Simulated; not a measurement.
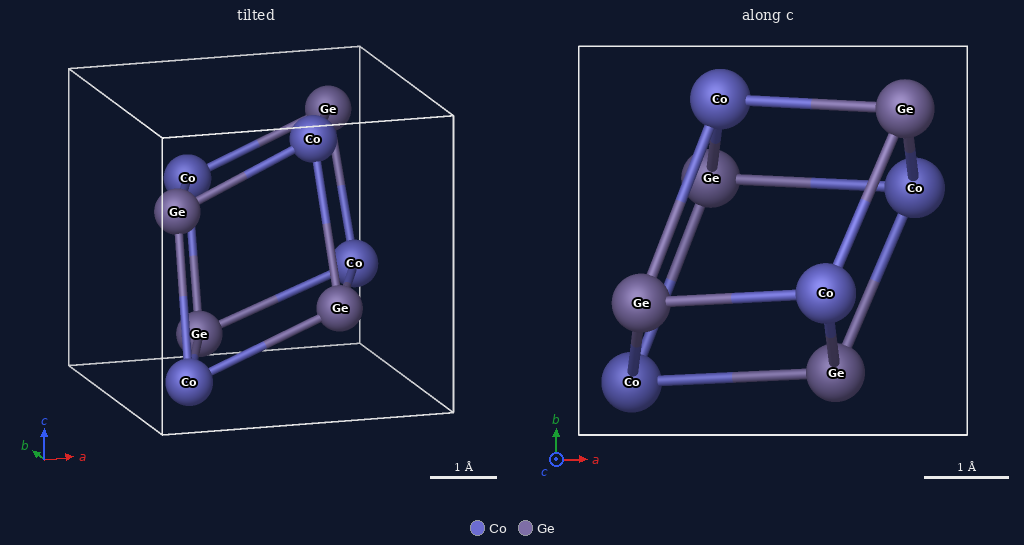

Figure: ball-and-stick view slightly off an axis and along the c axis. The box is the conventional unit cell; atoms on or close to its faces, edges and corners are drawn wherever they repeat. Cell: a = 4.64 Å, b = 4.64 Å, c = 4.64 Å, α = 90.00°, β = 90.00°, γ = 90.00°.

It goes back to a structure listed in the Materials Project. Earlier steps of the study may have refined or changed the cell and positions. An electronic-structure calculation with the program was run on it.

Summary of the structure:

Formula: CoGe. The structure has P2_13 (No. 198) symmetry and a primitive cubic lattice. Content of the cell: 4 Co, 4 Ge (Z = 4). Co is surrounded by seven Ge at about 2.4 to 2.6 Å. Ge is coordinated by seven Co at about 2.4 to 2.6 Å. The bonds build a three-dimensional framework.

Electronic-structure method: DFT PBE, scalar-relativistic, plane waves, PAW. Parameters: plane-wave cutoff 420 eV, an 8×8×8 sampling of the Brillouin zone, Gaussian smearing of 0.1 eV, no spin polarisation (a spin-restricted run, not always the ground state).

What is the electronic character?

No gap: in this calculation bands cross the Fermi level.

Predict the Bader charges.

Co -0.11 e; Ge +0.11 e.

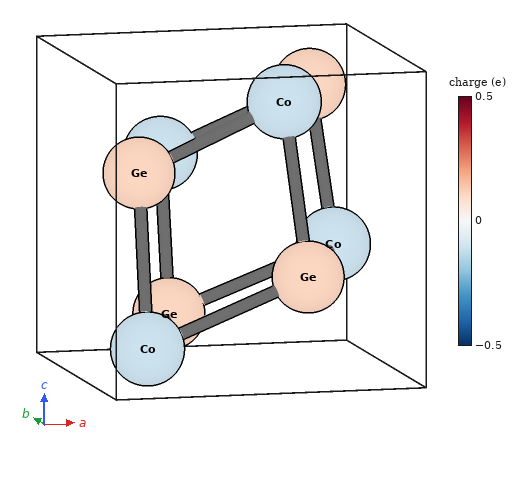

The atoms coloured by those charges. The run's cell of 8 atoms is drawn.

Does the calculation find this structure at rest?

Yes. All forces vanish to within 0.01 eV/Å. The pressure is 0.0 GPa, close to zero.

Cost: a run of the PBE single point behind this (8 atoms in its input) took 2.1 min (wall time) on 2 threads of Arm Neoverse V2, with a peak memory of 0.85 GiB. Launch command: `dft run input.yaml --threads 2 --pin off --max-ram 5120MiB --backend cpu --events-out ev --progress --plain --runs-dir out`. The host was shared, and the program was a development build.
